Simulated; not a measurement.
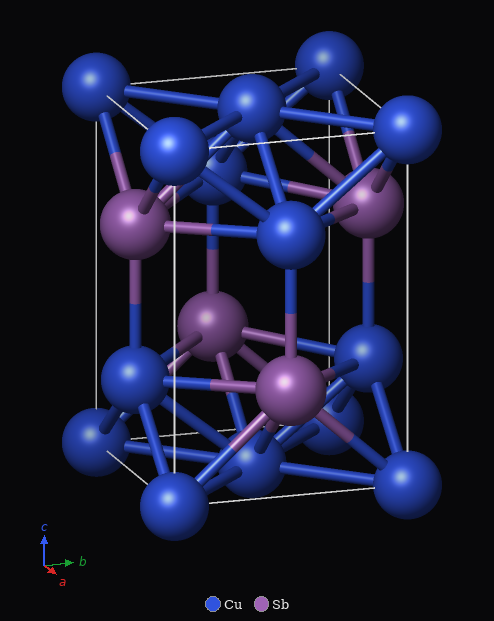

Crystal structure, ball-and-stick style, seen slightly off an axis. Atoms at the boundary of the conventional unit cell (the box) are drawn once for each face, edge or corner they touch. Cell: a = 4.010 Å, b = 4.010 Å, c = 6.027 Å, α = 90.00°, β = 90.00°, γ = 90.00°.

It has the composition Cu2Sb. Space group: P4/nmm (No. 129). Lattice: primitive tetragonal. With Z = 2, the cell contains 4 Cu, 2 Sb. Within bonding distance, the neighbour counts come to Cu 9 to 12 (mean 10.5) and Sb 9.

Origin of the cell: a structure as deposited in the Crystallography Open Database. Earlier steps of the study may have refined or changed the cell and positions. It went into a calculation with the program.

Run time: the PBE band structure behind this (6 atoms in its input) took 3.9 s (wall time) on 4 threads of Intel Xeon Platinum 8488C (Sapphire Rapids), with a peak memory of 0.68 GiB. The host was shared with other jobs. The program was a development build.
